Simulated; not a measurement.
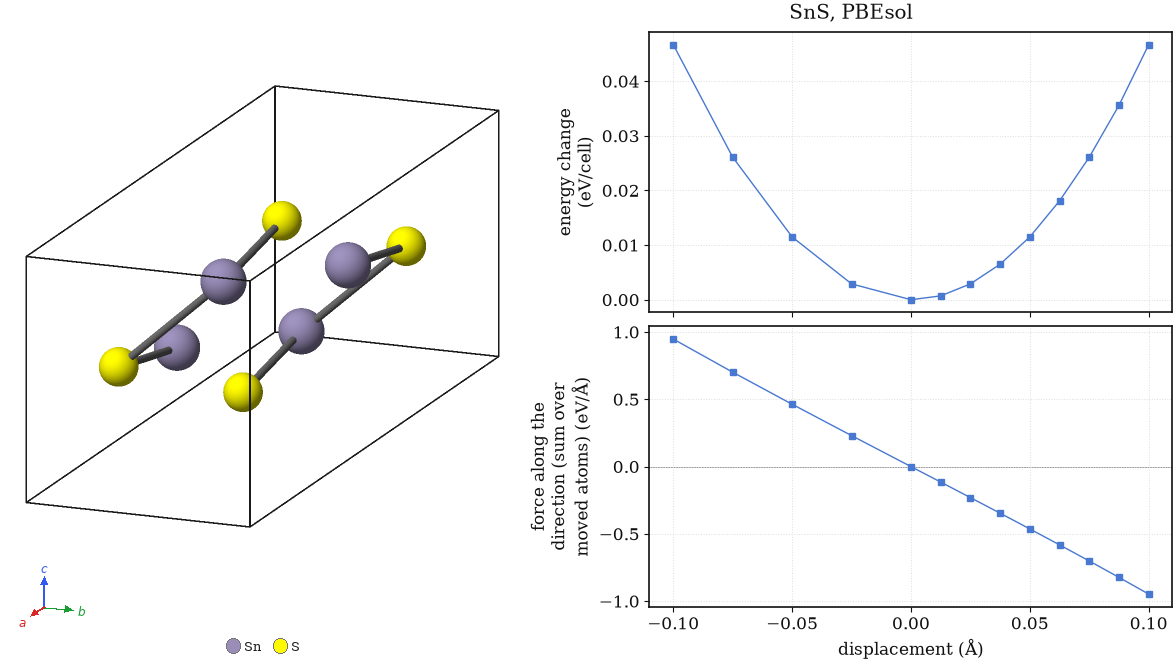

The plot gives the computed energy change and force along the direction (sum over moved atoms) against displacement for SnS, space group Pnma (No. 62). The cell is drawn beside the plot.

The given structure:
```xyz
8
Lattice="11.0968 0.0000 0.0000 0.0000 3.9844 0.0000 0.0000 0.0000 4.2315" Properties=species:S:1:pos:R:3 pbc="T T T"
Sn    1.3158    0.9961    0.4662
Sn    4.2326    2.9883    2.5820
Sn    6.8642    0.9961    1.6496
Sn    9.7809    2.9883    3.7654
S     9.4694    0.9961    2.0089
S     7.1758    2.9883    4.1247
S     3.9210    0.9961    0.1068
S     1.6274    2.9883    2.2226
```

How it was computed, with an electronic-structure code: all atoms of one element of a crystal moved along a line, all else fixed, by plane-wave density functional theory with PAW datasets, free energies less that of the undisturbed cell; scalar-relativistic. Level: PBEsol, no spin polarisation.

```
       setting                                               value
   wave cutoff                                              420 eV
        k mesh                                               4×8×6
   occupations                                            Gaussian
smearing width                                             0.05 eV
       k shift                              (0, 0, 0) (mesh steps)
         start                                             relaxed
 moved element                                                  Sn
     direction  (0.09759, -0.624, -0.7753) (Cartesian unit vector)
```

The points at displacement −0.075, −0.025, 0.05 and 0.1 follow from computed ones by symmetry.

**Is the starting structure at a minimum along this coordinate?**

Yes: the energy rises on both sides of the starting structure, which is therefore a minimum along this path.

**What does the force along the direction (sum over moved atoms) do across the range?**

It falls from 0.95 eV/Å at displacement −0.1000 Å to −0.95 eV/Å at 0.1000 Å, and changes sign near 0.000 Å.

**What does the calculation give for the harmonic force constant k (E = k x²/2 near the start)?**

9.2 eV/Å².

Time and hardware: 9 of the runs behind this (PBEsol single point; inputs of 8 atoms) took 6.5 to 20 s of wall time each (median 17 s), on 2 threads of AMD EPYC 9R45 (Zen 5). Launch command: `dft run input.yaml --threads 2 --pin off --max-ram 5120MiB --backend cpu --events-out ev --progress --plain --runs-dir out`. The hosts were shared, so the times are rough. The program was a development build.
